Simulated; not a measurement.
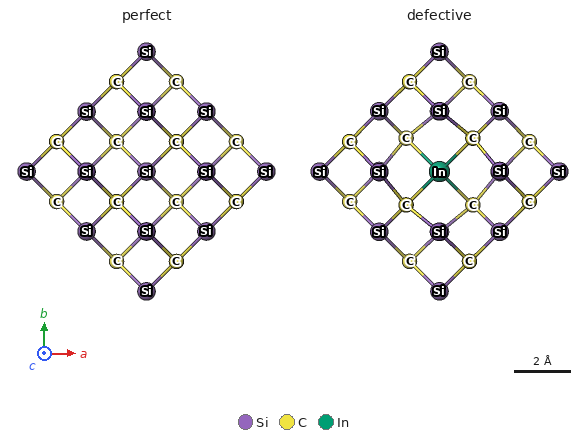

Left: perfect SiC. Right: the same region with one point defect, after relaxing the atoms in a supercell of 54 sites. Style: ball-and-stick. Shown: the atoms within 4.6 Å of one point, in a slice 5.0 Å thick across the line of sight, along the c axis.

Theory: DFT, PBE, plane-wave PAW, default files, scalar-relativistic. Set-up: plane-wave cutoff 420 eV; k-point mesh 3 × 3 × 3; occupations fermi dirac; smearing width 0.01 eV; no spin polarisation. A uniform background neutralises the charged cell. The axes drawn are those of the host's conventional cell.

**What kind of defect was made?**

A silicon atom is replaced by indium.

The charge state of the cell is −1.

**How does the lattice respond?**

In the host the Si atom has 4 C at 1.89 Å; the In atom ends with 4 C at 2.10 Å. Of the host's atoms, a carbon atom moves furthest from its site, by 0.21 Å. Relaxing the atoms from the host's sites lowers the energy by 2.97 eV.

Limits of the set-up: the cell is charged, on a uniform background, and energies carry no finite-size correction.

Run time: the run behind this (54 atoms in its input) needed 3 min (wall time) on one thread of Arm Neoverse V1, with a peak memory of 1.1 GiB. Launch command: `dft run input.yaml --threads 1 --pin off --max-ram 3072MiB --backend cpu --events-out ev --progress --plain --runs-dir out`. The machine was shared, and the program was a development build.
